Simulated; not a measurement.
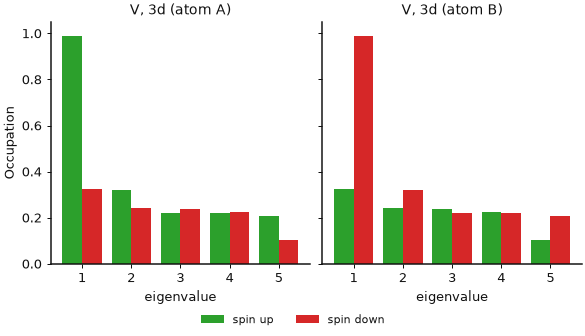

What does the plot show?

Eigenvalues of the local occupation matrix of the d shell, one panel for each unlike atom (Löwdin-orthogonalised atomic projectors). System: VF4, space group P2_1/c, 10 atoms in the cell, VF4 type. Level of theory: DFT LDA+U+J, scalar-relativistic, plane waves, PAW, U = 4 eV, J = 0.7 eV on V atom 1 d; U = 4 eV, J = 0.7 eV on V atom 2 d, spin-polarised, 4×4×4 k mesh.

Counting eigenvalues over 0.6 as filled, V (atom A) has 1 filled d state (d¹), 1 up and 0 down; the eigenvalues sum to 3.1; V (atom B) has 1 filled d state (d¹), 0 up and 1 down; the eigenvalues sum to 3.1. The small eigenvalues come from mixing with neighbours' orbitals.

Start of the run: random orbitals: harmonics, low filling. Such runs often end in metastable states, so this need not be the lowest one. The atoms aren't at rest in this cell (largest force 0.7 eV/Å), so the relaxed material can differ. The shell occupations typed at the start changed during the run.

Timing: the run behind this (10 atoms in its input) took 18 s (wall time) on 8 threads of Arm Neoverse V1, with a peak memory of 0.88 GiB. The host was shared with other jobs. The program was a development build.
